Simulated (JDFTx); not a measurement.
# Single-point calculation of Al₂HgS₄

Al₂HgS₄ (7 atoms in the cell), computed with Kohn-Sham DFT of a periodic cell, PBEsol, PseudoDojo-SR-PBEsol-0.4.1-standard (JDFTx 1.7.0 (patched build)).

The structure derives from an entry of the Crystallography Open Database. The run did not end well.

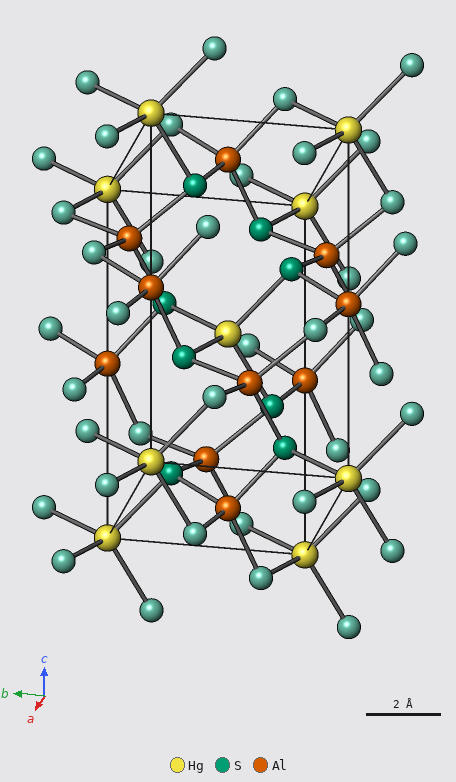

**Figure 1.** The structure as given in the input (ball-and-stick view of the cell 2 times as large as that of the calculation, set on its symmetry axes, seen at an oblique angle; neighbours outside the cell are drawn fainter). An atom can appear more than once, as a periodic image. Near neighbours in the periodic cell (some may lie outside the picture): Hg has 4 S at 2.52 Å; S has 2 Al at 2.27 to 2.33 Å and 1 Hg at 2.52 Å; Al has 4 S at 2.27 to 2.33 Å.

## The input
```
lattice \
   -5.1854084860     5.1854084860     5.1854084860 \
    5.1854084860    -5.1854084860     5.1854084860 \
    9.6942950193     9.6942950193    -9.6942950193
coords-type Lattice
ion Hg     0.0000000000     0.0000000000     0.0000000000 1
ion S      0.1430000000     0.6030000000     0.0200000000 1
ion S      0.8770000000     0.8570000000     0.4600000000 1
ion S      0.5830000000     0.1230000000     0.9800000000 1
ion S      0.3970000000     0.4170000000     0.5400000000 1
ion Al     0.7500000000     0.2500000000     0.5000000000 1
ion Al     0.5000000000     0.5000000000     0.0000000000 1

ion-species pseudo/Hg.upf
ion-species pseudo/S.upf
ion-species pseudo/Al.upf
elec-cutoff 33 264
elec-ex-corr gga-PBEsol
kpoint-folding 7 7 7
elec-smearing Fermi 0.0018374661
elec-n-bands 33
electronic-SCF nIterations 100 energyDiffThreshold 1e-09
electronic-minimize nIterations 30 energyDiffThreshold 1e-7
converge-empty-states yes
forces-output-coords Cartesian

dump-name run.$VAR
dump End Ecomponents EigStats BandEigs Kpoints Forces Stress
```

Command:
```bash
jdftx -c 1 -i Al2HgS4.in -o Al2HgS4.out
```

## Log
```
*************** JDFTx 1.7.0 (patched build) ***************

Input parsed successfully to the following command list (including defaults):
[... the input with its defaults ...]

---------- Setting up symmetries ----------

Non-trivial transmission matrix:
[   1   0   0  ]
[   0   1   0  ]
[   1   1   1  ]
with reduced lattice vectors:
[      0.000000     10.370817      5.185408  ]
[     10.370817      0.000000      5.185408  ]
[      0.000000      0.000000     -9.694295  ]

Found 16 point-group symmetries of the bravais lattice
Found 4 space-group symmetries with basis
Applied RMS atom displacement 1.85736e-16 bohrs to make symmetries exact.

---------- Initializing the Grid ----------
R =
[     -5.18541      5.18541      5.18541  ]
[      5.18541     -5.18541      5.18541  ]
[       9.6943       9.6943      -9.6943  ]
unit cell volume = 1042.66
G =
[ -1.07212e-17   0.605852   0.324066  ]
[   0.605852 -1.07212e-17   0.324066  ]
[   0.605852   0.605852 -3.16871e-19  ]
Minimum fftbox size, Smin = [  92  92  92  ]
Chosen fftbox size, S = [  96  96  96  ]

---------- Initializing tighter grid for wavefunction operations ----------
R =
[     -5.18541      5.18541      5.18541  ]
[      5.18541     -5.18541      5.18541  ]
[       9.6943       9.6943      -9.6943  ]
unit cell volume = 1042.66
G =
[ -1.07212e-17   0.605852   0.324066  ]
[   0.605852 -1.07212e-17   0.324066  ]
[   0.605852   0.605852 -3.16871e-19  ]
Minimum fftbox size, Smin = [  64  64  64  ]
Chosen fftbox size, S = [  64  64  64  ]

---------- Exchange Correlation functional ----------
Initalized PBEsol GGA exchange.
Initalized PBEsol GGA correlation.

---------- Setting up pseudopotentials ----------
Width of ionic core gaussian charges (only for fluid interactions / plotting) set to 0

Reading pseudopotential file 'pseudo/Hg.upf':
  'Hg' pseudopotential, 'PBESOL' functional
  Generated using ONCVPSP code by D. R. Hamann
  20 valence electrons, 4 orbitals, 7 projectors, 1001 radial grid points, with lMax = 3
    5S    l: 0   occupation:  2.0   eigenvalue: -4.345523
    5P    l: 1   occupation:  6.0   eigenvalue: -2.445050
    5D    l: 2   occupation: 10.0   eigenvalue: -0.363070
    6S    l: 0   occupation:  2.0   eigenvalue: -0.252345
  Core radius for overlap checks: 1.57 bohrs.

Reading pseudopotential file 'pseudo/S.upf':
  'S' pseudopotential, 'PBESOL' functional
  Generated using ONCVPSP code by D. R. Hamann
  6 valence electrons, 2 orbitals, 6 projectors, 1001 radial grid points, with lMax = 2
    3S    l: 0   occupation:  2.0   eigenvalue: -0.631879
    3P    l: 1   occupation:  4.0   eigenvalue: -0.256451
  Core radius for overlap checks: 1.58 bohrs.

Reading pseudopotential file 'pseudo/Al.upf':
  'Al' pseudopotential, 'PBESOL' functional
  Generated using ONCVPSP code by D. R. Hamann
  3 valence electrons, 2 orbitals, 6 projectors, 1001 radial grid points, with lMax = 2
    3S    l: 0   occupation:  2.0   eigenvalue: -0.283523
    3P    l: 1   occupation:  1.0   eigenvalue: -0.098840
  Core radius for overlap checks: 1.74 bohrs.

Initialized 3 species with 7 total atoms.

Folded 1 k-points by 7x7x7 to 343 k-points.

---------- Setting up k-points, bands, fillings ----------
Adding inversion symmetry to k-mesh for non-inversion-symmetric unit cell.
Reduced to 52 k-points under symmetry.
Computing the number of bands and number of electrons
Calculating initial fillings.
nElectrons:  50.000000   nBands: 33   nStates: 52

----- Setting up reduced wavefunction bases (one per k-point) -----
average nbasis = 9438.878 , ideal nbasis = 9440.763

---------- Setting up ewald sum ----------
Optimum gaussian width for ewald sums = 2.931261 bohr.
Real space sum over 1331 unit cells with max indices [  5  5  5  ]
Reciprocal space sum over 4913 terms with max indices [  8  8  8  ]

---------- Allocating electronic variables ----------
Initializing wave functions:  linear combination of atomic orbitals
Hg pseudo-atom occupations:   s ( 2 2 )  p ( 6 )  d ( 10 )
S pseudo-atom occupations:   s ( 2 )  p ( 4 )
Al pseudo-atom occupations:   s ( 2 )  p ( 1 )
	FillingsUpdate:  mu: +0.283432216  nElectrons: 50.000000
LCAOMinimize: Iter:   0  F: -201.1327193716400643  |grad|_K:  2.540e-03  alpha:  1.000e+00
	FillingsUpdate:  mu: +0.253739302  nElectrons: 50.000000
LCAOMinimize: Iter:   1  F: -201.2458486354653928  |grad|_K:  2.175e-04  alpha:  4.949e-01  linmin: -2.122e-01  cgtest:  5.511e-01
LCAOMinimize: Encountered beta<0, resetting CG.
[... 7 lines of inner loops ...]
LCAOMinimize: Iter:   5  F: -201.2468562553676747  |grad|_K:  2.409e-07  alpha:  7.106e-01  linmin:  1.562e-06  cgtest:  5.574e-03
	FillingsUpdate:  mu: +0.253176707  nElectrons: 50.000000
LCAOMinimize: Iter:   6  F: -201.2468562565926504  |grad|_K:  1.289e-08  alpha:  6.627e-01  linmin:  7.025e-04  cgtest: -4.047e-03
LCAOMinimize: Converged (|Delta F|<1.000000e-06 for 2 iters).

-------- Electronic minimization -----------
Will mix electronic density at each iteration.
	FillingsUpdate:  mu: +0.253176707  nElectrons: 50.000000
	FillingsUpdate:  mu: +0.234245683  nElectrons: 50.000000
SCF: Cycle:  0   F: -201.468884321564872   dF: -2.220e-01   |Residual|: 2.258e-01   |deigs|: 3.599e-02
	FillingsUpdate:  mu: +0.227383668  nElectrons: 50.000000
SCF: Cycle:  1   F: -201.565900500799160   dF: -9.702e-02   |Residual|: 9.907e-02   |deigs|: 8.546e-03
	FillingsUpdate:  mu: +0.227256300  nElectrons: 50.000000
SCF: Cycle:  2   F: -201.587293536619171   dF: -2.139e-02   |Residual|: 2.693e-02   |deigs|: 3.131e-03
	FillingsUpdate:  mu: +0.229187330  nElectrons: 50.000000
SCF: Cycle:  3   F: -201.587938043281326   dF: -6.445e-04   |Residual|: 1.146e-02   |deigs|: 1.897e-03
	FillingsUpdate:  mu: +0.229998883  nElectrons: 50.000000
SCF: Cycle:  4   F: -201.588098886443589   dF: -1.608e-04   |Residual|: 3.423e-03   |deigs|: 1.344e-03
	FillingsUpdate:  mu: +0.229932913  nElectrons: 50.000000
SCF: Cycle:  5   F: -201.588108601067631   dF: -9.715e-06   |Residual|: 1.111e-03   |deigs|: 1.283e-04
	FillingsUpdate:  mu: +0.230026958  nElectrons: 50.000000
SCF: Cycle:  6   F: -201.588110862817217   dF: -2.262e-06   |Residual|: 5.170e-04   |deigs|: 7.923e-05
	FillingsUpdate:  mu: +0.230054643  nElectrons: 50.000000
SCF: Cycle:  7   F: -201.588112505965597   dF: -1.643e-06   |Residual|: 1.385e-04   |deigs|: 4.209e-05
	FillingsUpdate:  mu: +0.230052157  nElectrons: 50.000000
SCF: Cycle:  8   F: -201.588113087503757   dF: -5.815e-07   |Residual|: 1.640e-04   |deigs|: 3.509e-05
	FillingsUpdate:  mu: +0.230048081  nElectrons: 50.000000
SCF: Cycle:  9   F: -201.588113380019820   dF: -2.925e-07   |Residual|: 1.109e-04   |deigs|: 3.266e-05
	FillingsUpdate:  mu: +0.230046860  nElectrons: 50.000000
SCF: Cycle: 10   F: -201.588113536457030   dF: -1.564e-07   |Residual|: 4.680e-05   |deigs|: 3.078e-05
	FillingsUpdate:  mu: +0.230046290  nElectrons: 50.000000
SCF: Cycle: 11   F: -201.588113615555756   dF: -7.910e-08   |Residual|: 2.911e-05   |deigs|: 3.085e-05
	FillingsUpdate:  mu: +0.230045077  nElectrons: 50.000000
SCF: Cycle: 12   F: -201.588113657386515   dF: -4.183e-08   |Residual|: 7.981e-06   |deigs|: 2.761e-05
	FillingsUpdate:  mu: +0.230045162  nElectrons: 50.000000
SCF: Cycle: 13   F: -201.588113679861323   dF: -2.247e-08   |Residual|: 6.633e-06   |deigs|: 2.775e-05
	FillingsUpdate:  mu: +0.230045021  nElectrons: 50.000000
SCF: Cycle: 14   F: -201.588113692213284   dF: -1.235e-08   |Residual|: 4.039e-06   |deigs|: 2.746e-05
	FillingsUpdate:  mu: +0.230044994  nElectrons: 50.000000
SCF: Cycle: 15   F: -201.588113698783872   dF: -6.571e-09   |Residual|: 6.201e-06   |deigs|: 2.490e-05
	FillingsUpdate:  mu: +0.230045191  nElectrons: 50.000000
SCF: Cycle: 16   F: -201.588113702460333   dF: -3.676e-09   |Residual|: 1.531e-05   |deigs|: 2.432e-05
	FillingsUpdate:  mu: +0.230045086  nElectrons: 50.000000
SCF: Cycle: 17   F: -201.588113704411228   dF: -1.951e-09   |Residual|: 1.198e-05   |deigs|: 2.558e-05
	FillingsUpdate:  mu: +0.230045124  nElectrons: 50.000000
SCF: Cycle: 18   F: -201.588113705462575   dF: -1.051e-09   |Residual|: 1.427e-05   |deigs|: 2.685e-05
	FillingsUpdate:  mu: +0.230045144  nElectrons: 50.000000
SCF: Cycle: 19   F: -201.588113705972120   dF: -5.095e-10   |Residual|: 1.592e-05   |deigs|: 2.220e-05
	FillingsUpdate:  mu: +0.230045223  nElectrons: 50.000000
SCF: Cycle: 20   F: -201.588113706205803   dF: -2.337e-10   |Residual|: 1.889e-05   |deigs|: 2.681e-05
SCF: Converged (|Delta E|<1.000000e-09 for 2 iters).

Setting wave functions to eigenvectors of Hamiltonian
Converging empty states (this may take a while):
```

## Outcome

| quantity | value |
| --- | --- |
| outcome | stopped at the time limit |
| space group (tolerance 0.01 Å) | I-4 (82) |
| electrons treated | 50 |
| Fermi energy | 6.260 eV |
| hardware | 1 thread of Intel Xeon @ 2.50GHz (Skylake/Cascade Lake), 32 GiB of memory available, shared host |
| wall time | 31 min |
| peak memory | 0.64 GiB |

## Diagnosis

The run was cut off by its time limit, so the output is incomplete.
